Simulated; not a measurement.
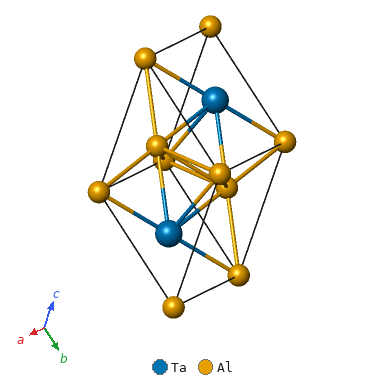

System: a slab cut from TaAl₃ (slab content Ta₃Al₉), space group I4/mmm (No. 139). The picture shows the bulk cell.

Starting cell:
```yaml
crystal:
  lattice:
    - [-1.92960, 1.92960, 4.28250]
    - [1.92960, -1.92960, 4.28250]
    - [1.92960, 1.92960, -4.28250]
  atoms:
    - { symbol: Ta, position: [0.50000, 0.50000, 0.00000] }
    - { symbol: Al, position: [0.00000, 0.00000, 0.00000] }
    - { symbol: Al, position: [0.75000, 0.25000, 0.50000] }
    - { symbol: Al, position: [0.25000, 0.75000, 0.50000] }
```

Calculation: spacing and rumpling of the atomic planes of a slab cut from the relaxed bulk cell along the Miller plane (conventional indices), bottom to top, after all atoms relax, plane waves with PAW datasets, Γ-centred k mesh. Level: PBE, no spin polarisation.

space group in which the indices count 139; Miller index h 1; Miller index k 0; Miller index l 1; top plane Al; bottom plane Al; planes 12; surface cell (1, 1); slab thickness as cut 9.68 Å; vacuum 15 Å; surface area 18.13 Å²; surface a 3.859 Å; surface b 5.078 Å; surface angle 112.3 °; slab atoms 12; wave cutoff 420 eV; k mesh 10×8×1; occupations Gaussian; smearing width 0.1 eV; boundary dipole corrected.

What does the calculation give for the spacing change of each pair of planes? The cases: 1–2; 2–3; 3–4; 4–5; 5–6; 6–7; 7–8; 8–9; 9–10; 10–11; 11–12.

The least value, −0.133 Å, is that of 2–3, and the largest, 0.058 Å, that of 3–4.

| pair of planes | spacing change (Å) | spacing to next (Å) | content of the two planes |
| --- | --- | --- | --- |
| 1–2 | 0.002 | 0.881 | Al and Ta |
| 2–3 | −0.133 | 0.747 | Ta and Al |
| 3–4 | 0.058 | 0.938 | Al and Al |
| 4–5 | 0.004 | 0.884 | Al and Al |
| 5–6 | 0.042 | 0.922 | Al and Ta |
| 6–7 | −0.033 | 0.847 | Ta and Al |
| 7–8 | 0.011 | 0.891 | Al and Al |
| 8–9 | −0.017 | 0.862 | Al and Al |
| 9–10 | 0.052 | 0.931 | Al and Ta |
| 10–11 | −0.029 | 0.851 | Ta and Al |
| 11–12 | −0.086 | 0.794 | Al and Al |

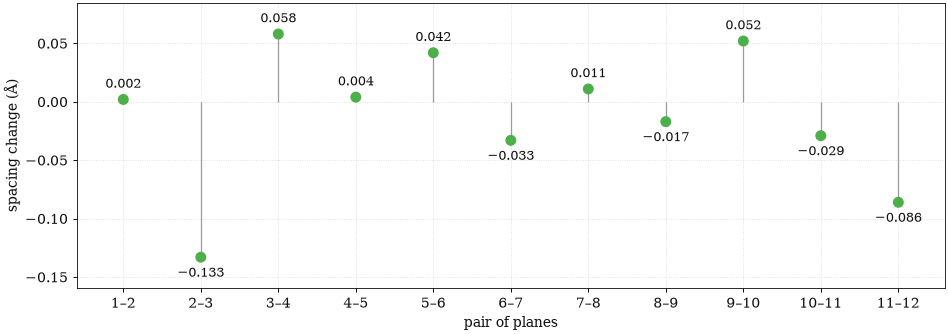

Caveats: k mesh lowers the symmetry; k mesh lowers the symmetry in the bulk run; no spin-orbit coupling, which matters for these elements; xc potential rough in thin density.

Wall times: PBE single point (2 runs, 4 to 12 atoms), 5 to 46 s each; PBE cell relaxation (4 atoms), 29 s; PBE relaxation (12 atoms), 3.5 min. They ran on 2 threads of Intel Xeon Platinum 8375C (Ice Lake). Launch command: `dft run input.yaml --threads 2 --pin off --max-ram 5632MiB --backend cpu --events-out ev --progress --plain --runs-dir out`. This isn't a like-for-like benchmark. The hosts were shared, so the times are rough. The program was a development build.
